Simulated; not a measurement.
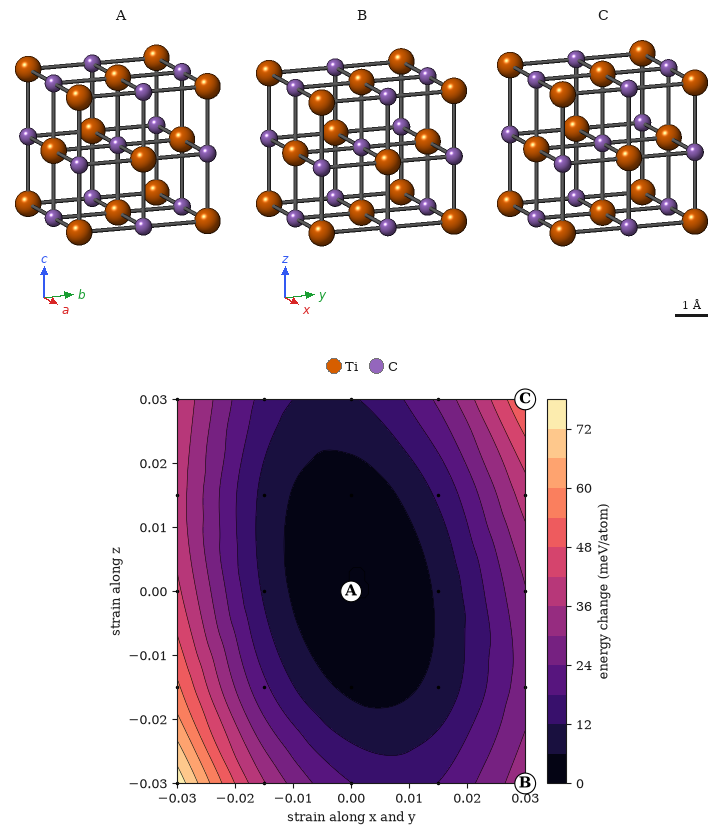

A crystal of TiC (Fm-3m): the cell is strained equally along x and y and separately along z, with the atoms kept at their fractional coordinates. x, y and z are the Cartesian axes of the input. The map is interpolated between the computed points (dots). The lettered frames are marked on it. A ball-and-stick model of the conventional cell (4 times the calculation's cell), seen slightly off an axis. Lengths and directions refer to the drawn axes.

Method: DFT PBE, scalar-relativistic, plane waves, PAW. Settings: plane-wave cutoff 420 eV; k-point mesh 18 × 18 × 18; occupations gaussian; smearing width 0.15 eV; no spin polarisation. Energies (free energies at the smearing named) are counted from the cell as listed in its source, which wasn't relaxed.

Q: Describe the energy landscape.

A: In pairs of (strain along x and y; strain along z): the lowest computed point lies at (0.000, 0.000) (0.0 meV/atom), the highest at (−0.030, −0.030) (76.1 meV/atom). The valley is tilted: raising the in-plane strain is made harder by raising the strain along z. Over the ranges scanned the energy rises more along the first axis, the in-plane strain. The pressure runs from −18.0 GPa at (0.030, 0.030) to 28.7 GPa at (−0.030, −0.030). The frames lie at A (0.000, 0.000): 0.0 meV/atom, B (0.030, −0.030): 33.9 meV/atom, C (0.030, 0.030): 54.4 meV/atom.

Cost: 25 of the runs behind this (PBE single point; inputs of 2 atoms) took 2.1 to 7.9 s of wall time each (median 4.8 s), on one thread of Arm Neoverse V2. Launch command: `dft run input.yaml --threads 1 --pin off --max-ram 2560MiB --backend cpu --events-out ev --progress --plain --runs-dir out`. The hosts were shared, and the program was a development build.
